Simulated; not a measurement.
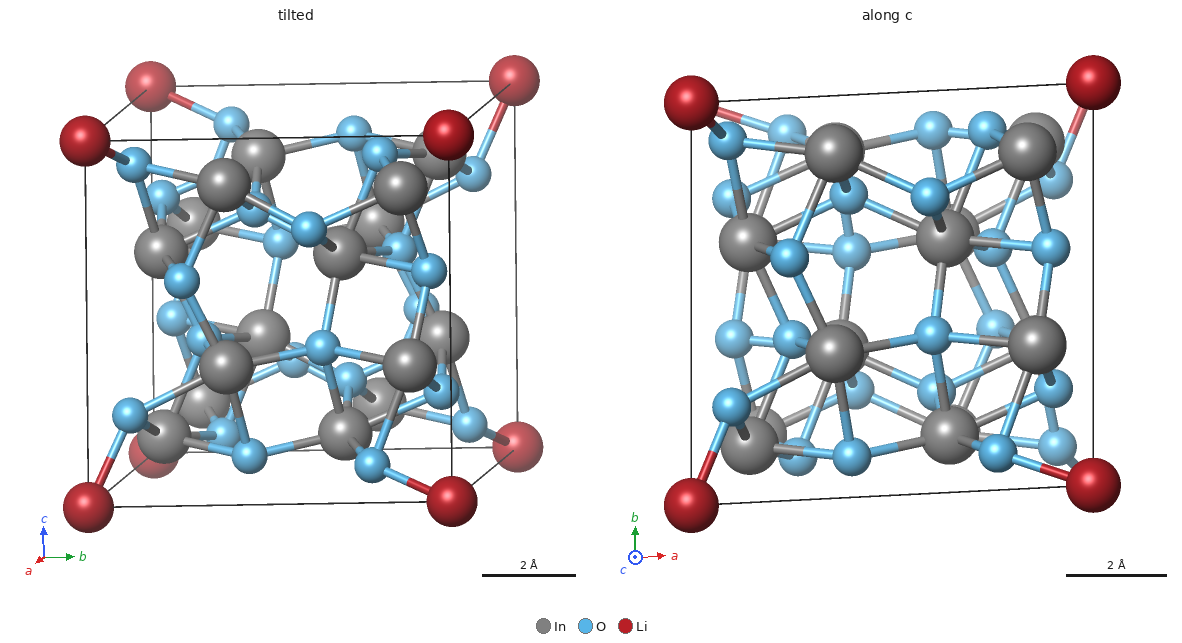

Crystal structure, ball-and-stick style, seen slightly off an axis and along the c axis. The lines enclose the simulation cell; boundary atoms appear with their images. Cell: a = 8.102 Å, b = 8.102 Å, c = 8.102 Å, α = 86.97°, β = 86.97°, γ = 86.97°.

- Chemical formula LiIn16O24.
- The structure is triclinic, space group P1.
- The cell has 41 atoms, namely 1 Li, 16 In, 24 O.
- Each In atom has six O at about 2.1 to 2.3 Å around it. Around each Li lie six O in an octahedral arrangement at about 2.2 Å. Some metal-metal contacts may not be counted.
- The bonds build a three-dimensional framework.

It goes back to a structure listed in the Materials Project, repeated into a supercell with a point defect put in. The atoms were relaxed in a fixed cell with DFT PBE, scalar-relativistic, plane waves, PAW.

Cost: the PBE relaxation behind this (41 atoms in its input) needed 4.8 min of wall time on 8 threads of Arm Neoverse V1, with a peak memory of 4.2 GiB. The host was shared, and the program was a development build.
